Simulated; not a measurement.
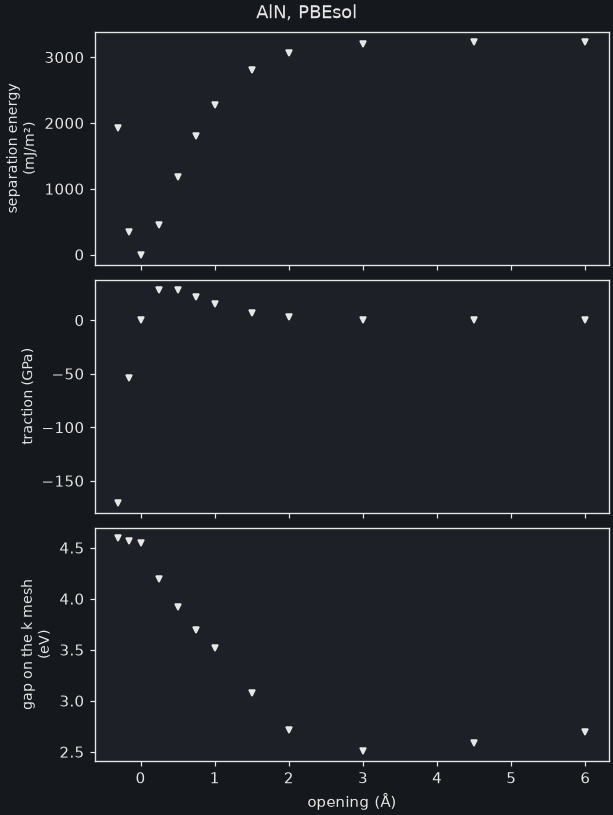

Plotted: separation energy, traction and gap on the k mesh against opening for AlN, space group Fm-3m (No. 225).

Cell as given: a = 2.860 Å, b = 2.860 Å, c = 12.136 Å, α = 90.00°, β = 90.00°, γ = 90.00°; 12 atoms.

Calculation: rigid opening of a crystal across a plane by lengthening cell vector c along the normal, one cut a cell, unrelaxed, by plane-wave density functional theory with PAW datasets, free energies less that of the undisturbed cell; scalar-relativistic. Level: PBEsol, no spin polarisation.

```csv
setting,value
wave cutoff,420 eV
k mesh,8×8×2
occupations,Gaussian
smearing width,0.05 eV
k shift,"(0, 0, 0) (mesh steps)"
start,relaxed
height of the cut,0 (fraction of cell vector c)
```

The numbers behind the figure:

```
opening (Å)  separation energy (mJ/m²)  traction (GPa)  gap on the k mesh (eV)
      -0.30                     1929.0            -170                   4.594
      -0.15                      351.5             -54                   4.565
       0.00                        0.0               0                   4.546
       0.25                      453.0              28                   4.198
       0.50                     1179.9              28                   3.923
       0.75                     1806.5              22                   3.694
       1.00                     2270.0              16                   3.522
       1.50                     2813.2               7                   3.076
       2.00                     3057.1               3                   2.718
       3.00                     3203.6               0                   2.512
       4.50                     3226.5               0                   2.589
       6.00                     3228.4               0                   2.691
```

Timing: 12 of the runs behind this (PBEsol single point; inputs of 12 atoms) needed 2.8 to 6.2 s of wall time each (median 3.8 s), on 2 threads of Arm Neoverse V2. Launch command: `dft run input.yaml --threads 2 --pin off --max-ram 5120MiB --backend cpu --events-out ev --progress --plain --runs-dir out`. The hosts were shared, so the times are rough. The program was a development build.
